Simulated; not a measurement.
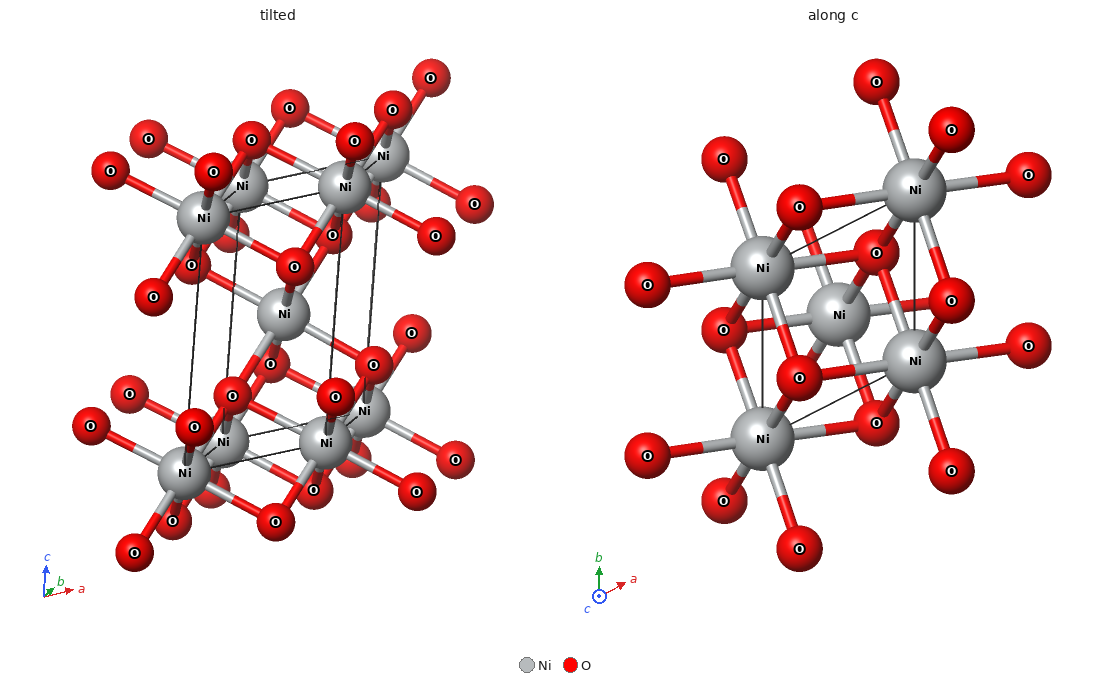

The image is a ball-and-stick drawing of a crystal, viewed slightly off an axis and along the c axis. The box is the unit cell; atoms on or close to its faces, edges and corners are drawn wherever they repeat. Some atoms of the next cells are drawn as well. Cell: a = 3.01 Å, b = 3.01 Å, c = 5.20 Å, α = 73.21°, β = 73.21°, γ = 60.00°.

The model was built from a structure as deposited in the Crystallography Open Database. The cell was then strained or its atoms displaced on purpose. A calculation with the program used it as input.

**State composition, symmetry and coordination.**

It has the composition NiO. Strictly the space group is Cm (No. 8, within 0.01 Å). It is a distorted form of a face-centred cubic structure, space group Fm-3m (No. 225) within 0.25 Å: rock salt (NaCl type). In the cell are 2 Ni, 2 O, which makes 2 formula units. The coordination shell of Ni holds six O in an octahedral arrangement at about 2.1 to 2.2 Å. About every O there are six Ni in an octahedral arrangement at about 2.1 to 2.2 Å. The bonds build a three-dimensional framework.

Results below were computed with DFT PBE+U, scalar-relativistic, plane waves, PAW; the settings were a basis cut at 420 eV, k-points about 0.26 Å⁻¹ apart, Gaussian smearing of 0.05 eV, U_eff = 6.20 eV on Ni d, collinear spins.

**Which atoms carry magnetic moments in this run, and how do they order?**

The state reached is antiferromagnetic. Sizes: Ni 1.7 μB; net moment 0.0 μB in the run's cell of 4 atoms.

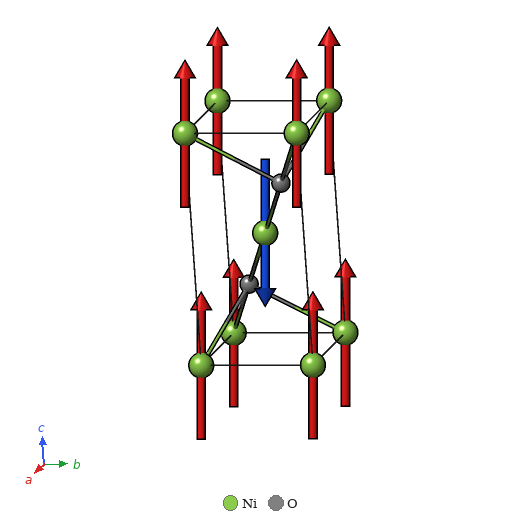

Site moments above 0.25 μB as arrows, small induced ones on non-metal atoms left out (red along the largest or up, blue against, purple across). The run's cell of 4 atoms is drawn in a reduced setting, so axes and origin can differ from the first picture.

**What does the calculation say: metal or gapped?**

A semiconductor at this level, with a gap of 2.72 eV on the k-mesh.

**Is this the optimised geometry for these settings?**

No. The largest force is 0.39 eV/Å, on O. The pressure is 0.1 GPa, close to zero. The stress isn't hydrostatic: its largest component is 0.4 GPa in size.

The PBE+U single point behind this (4 atoms in its input) took 12 s on 4 threads of Arm Neoverse V2, with a peak memory of 0.6 GiB. The command was `dft run input.yaml --threads 4 --pin off --max-ram 7168MiB --backend cpu --events-out ev --progress --plain --runs-dir out`. The host was shared, and the program was a development build.
